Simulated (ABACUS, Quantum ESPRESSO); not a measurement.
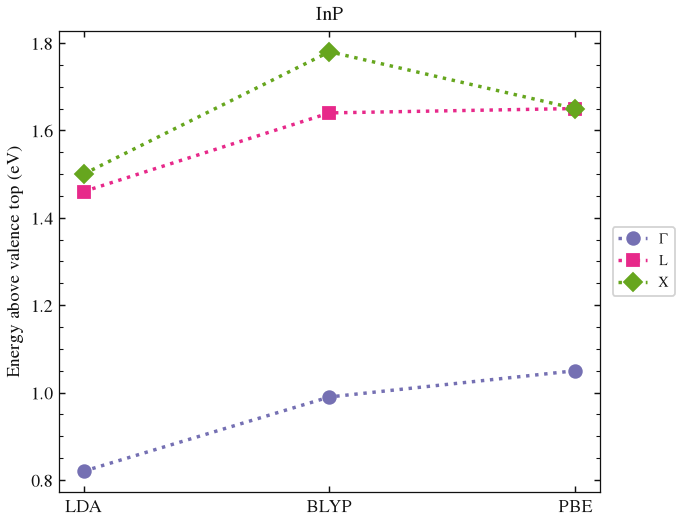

Lowest conduction level at each named k point, counted from the valence-band top at Γ, by several methods on one cell of zincblende InP, space group F-43m, 2 atoms in the primitive cell; cubic a = 5.741 Å. All runs are without spin-orbit coupling and carry no moments. The cell is at 6 GPa in PBE.

| method | program | Γ (eV) | L (eV) | X (eV) |
| --- | --- | --- | --- | --- |
| LDA | Quantum ESPRESSO | 0.82 | 1.46 | 1.50 |
| BLYP | ABACUS | 0.99 | 1.64 | 1.78 |
| PBE | Quantum ESPRESSO | 1.05 | 1.65 | 1.65 |

Q: One method is left out: r2SCAN. Predict its row. It was run as: r2SCAN, SG15 PBE 1.2, 6×6×6 k mesh, 952 eV cutoff, Fermi-Dirac smearing of 0.05 eV (Quantum ESPRESSO 7.5).

A: r2SCAN gives 1.12 eV at Γ, 1.73 eV at L and 1.92 eV at X, which is +0.07 eV from PBE at Γ.

Q: How do the methods rank at Γ?

A: From low to high: LDA 0.82, BLYP 0.99, PBE 1.05, r2SCAN 1.12 eV. Too close to rank are BLYP against PBE (different programs, potentials, meshes and cutoffs) and PBE against r2SCAN (different potentials and meshes).

Q: Do the methods agree on which of these conduction levels is lowest?

A: Yes: all put it at Γ.

Settings. LDA: PseudoDojo 0.4.1 SR LDA standard, 8×8×8 k mesh, 952 eV cutoff, Fermi-Dirac smearing of 0.05 eV (Quantum ESPRESSO 7.5). BLYP: SSSP 1.3 efficiency PBE, 6×6×6 k mesh, 748 eV cutoff, Fermi-Dirac smearing of 0.05 eV (ABACUS 3.10.1). PBE: PBE with D3(BJ) dispersion, PseudoDojo 0.4.1 SR PBE standard, 8×8×8 k mesh, 952 eV cutoff, Fermi-Dirac smearing of 0.05 eV (Quantum ESPRESSO).

These are four of the 16 methods that were run on this cell. The runs come from different programs and meshes, which adds differences of its own. Spin-orbit coupling is left out, which matters for In. LDA, GGA and most meta-GGA functionals understate gaps. BLYP and r2SCAN: the potentials were made for another functional.

Wall-clock times with 2 atoms in the input: PBE+D3(BJ) single point in Quantum ESPRESSO, 24 s on one thread; LDA single point in Quantum ESPRESSO, 31 s on one thread; r2SCAN single point in Quantum ESPRESSO, 2.7 min on 4 MPI ranks. They ran on various Arm Neoverse and Intel Xeon processors. This isn't a like-for-like benchmark. The hosts were shared with other jobs, which can slow a run.
